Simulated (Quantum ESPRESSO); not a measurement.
## TlBr: 7 runs along one coordinate

System: TlBr (Fm-3m, 2 atoms in the cell).
Method: Kohn-Sham DFT of a periodic cell, PBE, SSSP 1.3 efficiency PBE, no spin polarisation (Quantum ESPRESSO 7.5).

The 7 runs differ only in the geometry, by an even scaling of the cell at fixed fractional positions. The structure derives from a Materials Project entry.

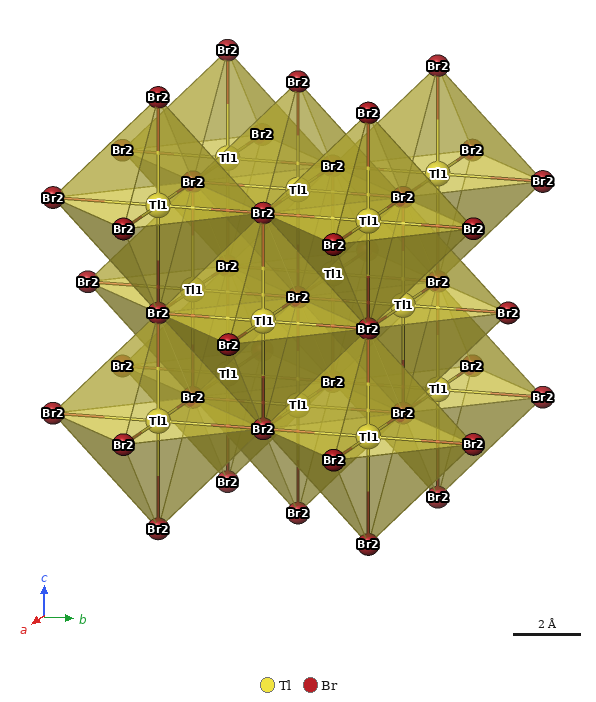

Figure 1. The structure of run 4 (polyhedral view of the cell 4 times as large as that of the calculation, set on its symmetry axes, seen slightly off an axis; polyhedra are completed across the faces of the cell; atoms are numbered from 1 in the order of the input).

**Input of run 4**
```
&CONTROL
  calculation = 'scf'
  prefix = 'pwscf'
  outdir = './tmp'
  pseudo_dir = './pseudo'
  tprnfor = .true.
  tstress = .true.
  disk_io = 'nowf'
/
&SYSTEM
  ibrav = 0
  nat = 2
  ntyp = 2
  ecutwfc = 55
  ecutrho = 440
  nbnd = 16
  occupations = 'smearing'
  smearing = 'fd'
  degauss = 0.00367493
/
&ELECTRONS
  conv_thr = 4d-10
  electron_maxstep = 120
  mixing_beta = 0.5
/
ATOMIC_SPECIES
Tl   204.3800 Tl_pbe_v1.2.uspp.F.UPF
Br    79.9040 br_pbe_v1.4.uspp.F.UPF
CELL_PARAMETERS angstrom
   0.0000000000    3.3420417635    3.3420417635
   3.3420417635    0.0000000000    3.3420417635
   3.3420417635    3.3420417635    0.0000000000
ATOMIC_POSITIONS crystal
Tl     0.0000000000    0.0000000000    0.0000000000
Br     0.5000000000    0.5000000000    0.5000000000
K_POINTS automatic
7 7 7 0 0 0
```

Command:
```bash
OMP_NUM_THREADS=1 pw.x -in pw.in > pw.out
```

Run 6 differs from it as follows:
```diff
-   0.0000000000    3.3420417635    3.3420417635
-   3.3420417635    0.0000000000    3.3420417635
-   3.3420417635    3.3420417635    0.0000000000
+   0.0000000000    3.3860210406    3.3860210406
+   3.3860210406    0.0000000000    3.3860210406
+   3.3860210406    3.3860210406    0.0000000000
```

**Results, with one run withheld**

| run | volume per atom (Å³) | free energy per atom, from the lowest run given (meV) | pressure (GPa) | gap on the mesh (eV) |
| --- | --- | --- | --- | --- |
| 1 | 35.088 | 21.69 | 1.93 | 2.26 |
| 2 | 35.835 | 13.13 | 1.42 | 2.32 |
| 3 | 36.582 | 6.82 | 0.96 | 2.38 |
| 4 | 37.328 | 2.58 | 0.55 | 2.44 |
| 5 | 38.075 | 0.14 | 0.18 | 2.49 |
| 6 | 38.821 | ? | ? | ? |
| 7 | 39.568 | 0.00 | −0.45 | 2.59 |

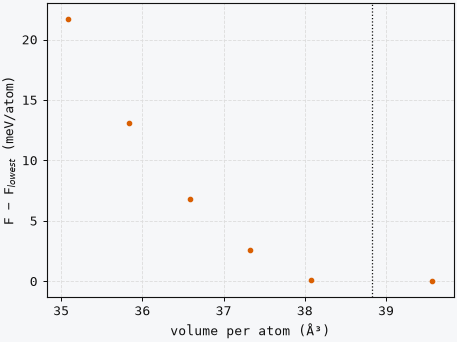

Figure 2. Free energy per atom of the runs given; the dotted line marks run 6.

Estimate the energy of run 6 from the others.

A cubic polynomial in V^(−2/3) (the Birch–Murnaghan form), fitted to the 6 runs given, misses them by at most 0.01 meV per atom. With x = V^(−2/3) − 0.09001 Å⁻², it reads F = 4.0407 + 3350.4 x + 6.0307e+05 x² + 2.2597e+06 x³ (meV per atom). At run 6 it gives −0.66 meV per atom, and the run itself gives −0.65. The slope of the fit gives a pressure −dF/dV of 0.01 GPa there, and the run prints −0.14 GPa. The two needn't agree exactly: the fit is approximate, and the printed stress is taken on a finite basis. The fit has its minimum at 38.844 Å³ per atom, where V d²F/dV² gives 16.3 GPa: the bulk modulus at this level, since symmetry fixes the shape and the positions. The gap on the mesh goes, without turning, from 2.26 eV in run 1 to 2.59 eV in run 7; run 6 has 2.54 eV. These are gaps of this functional on this mesh, which can miss the band edges; they aren't the measured gap.

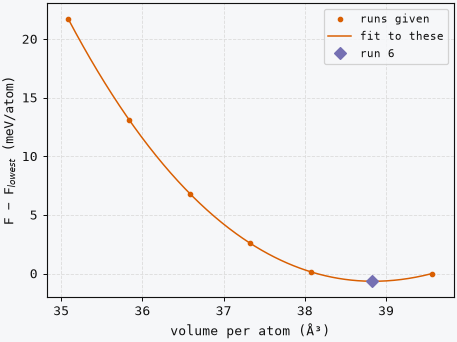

Figure 3. The fit and the withheld run.

**Some lines of the output (run 6)**
```
[...]
     total energy              =    -191.92709013 Ry
     total energy              =    -191.94270655 Ry
     total energy              =    -191.94347070 Ry
     total energy              =    -191.94355739 Ry
     total energy              =    -191.94357194 Ry
     total energy              =    -191.94357422 Ry
     total energy              =    -191.94357514 Ry
     total energy              =    -191.94357522 Ry
     total energy              =    -191.94357526 Ry
     the Fermi energy is     4.6072 ev
!    total energy              =    -191.94357527 Ry
     The total energy is F=E-TS. E is the sum of the following terms:
     Computing stress (Cartesian axis) and pressure
          total   stress  (Ry/bohr**3)                   (kbar)     P=       -1.39
```

Notes on the run: negative rho. Spin–orbit coupling is left out, which matters for Tl.

Run times: 7 timed runs behind this (PBE single point; inputs of 2 atoms) needed 41 to 50 s of wall time each (median 45 s), on one thread of Arm Neoverse V1. The hosts were shared, so the times are rough.
